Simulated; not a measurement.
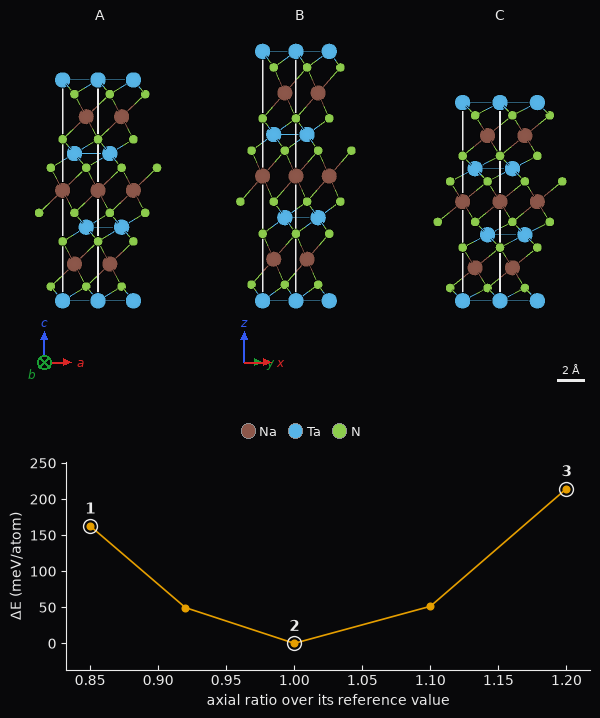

Solid NaTaN₂ (R-3m): the ratio of the cell's length along z to its lengths across, counted as 1 for the reference, is changed at fixed volume (a c/a path), with the atoms kept at their fractional coordinates. x, y and z are the Cartesian axes of the input. The frames are shuffled; the numbered points of the plot belong to them. The picture is a ball-and-stick view of the conventional cell (3 times the calculation's cell), repeated 2 × 2 × 1 with one cell outlined, seen along the b axis. Lengths and directions refer to the drawn axes.

Method: DFT PBEsol, scalar-relativistic, plane waves, PAW. Set-up: plane-wave cutoff 420 eV; k-point mesh 12 × 12 × 12; occupations gaussian; smearing width 0.05 eV; no spin polarisation. Energies (free energies at the smearing named) are counted from the cell as listed in its source, which wasn't relaxed.

**Match the frames to the points.**

Point 1 is frame C (the relative ratio 0.85, 162.7 meV/atom); 2 is frame A (the relative ratio 1.00, 0.0 meV/atom); 3 is frame B (the relative ratio 1.20, 214.4 meV/atom). The lowest computed point lies at the relative ratio 1.00 (0.0 meV/atom). At the ends of the scan the energy is 162.7 meV/atom (0.85) and 214.4 meV/atom (1.20). The unrelaxed reference is under a pressure of −2.3 GPa. The distortion keeps the space group R-3m. At the relative ratio 1.20 the cell of the drawing goes a 3.125 → 2.940 Å, b 3.125 → 2.940 Å, c 16.896 → 19.079 Å.

Time and hardware: 5 of the runs behind this (PBEsol single point; inputs of 4 atoms) needed 9.1 to 13 s of wall time each (median 9.7 s), on one thread (processor not recorded). The program was a development build.
